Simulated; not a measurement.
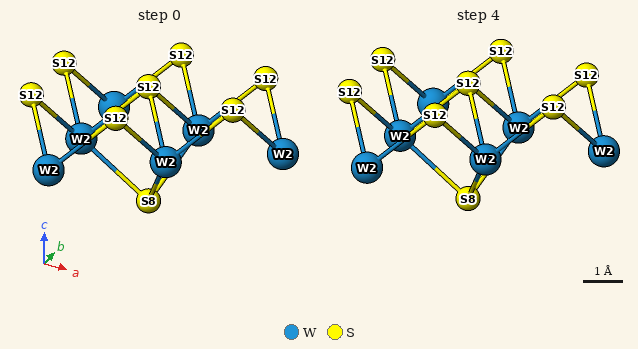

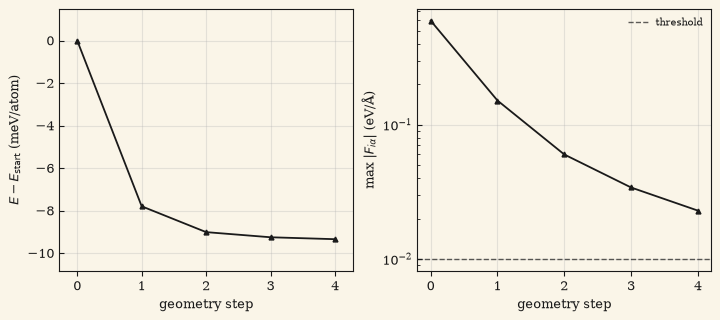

First and last geometry of a relaxation of crystalline WS$_{2}$ (set up in P-3m1), with the history of the run. A ball-and-stick model of the atoms within 4.2 Å of the atom that moves most (axes of the 2 × 3 repeat of the cell, outlined in the plane, without the vacuum), seen from a free direction.

Case: volume × 0.94, shape and atoms relaxed.

Method: DFT r2SCAN, scalar-relativistic, plane waves, PAW. Settings: plane-wave cutoff 500 eV; k-point mesh 12 × 12 × 1; occupations gaussian; smearing width 0.02 eV; no spin polarisation; cell relaxed at fixed volume; force threshold 0.01 eV/Å; at most 30 steps.

Q: What do the curves and the structures tell?

A: The run was cut off at its time limit before the relaxation converged, so the last structure is only a point on the way. Over 4 geometry steps the energy falls by 9.3 meV per atom. Largest force component: 0.59 eV/Å at the start, 0.023 eV/Å at the end. The largest moves relative to the cell and the layer's centre, 0.087 Å, are those of S5 and S12. S12 goes along the normal (+c). Largest moves by element: S 0.087 Å, W 0.073 Å. In the plane the drawn cell goes a 6.296 → 6.362 Å (+1.1 %), b 9.444 → 9.544 Å (+1.1 %). Some distances before and after: W2–W2 3.148 → 3.181 Å, W2–S12 2.384 → 2.408 Å. The space group stays P-3m1 (No. 164).

Limits of the set-up: without a dispersion correction the spacing of layers or molecules that only dispersion holds together is unreliable.

The r2SCAN fixed-volume relaxation behind this (12 atoms in its input) was stopped at its time limit after 4.8 min of wall time on 2 threads of AMD EPYC (Zen 3), with a peak memory of 1.3 GiB. Launch command: `dft run input.yaml --threads 2 --pin off --max-ram 5120MiB --backend cpu --events-out ev --progress --plain --runs-dir out`. The host was shared with other jobs. The program was a development build.
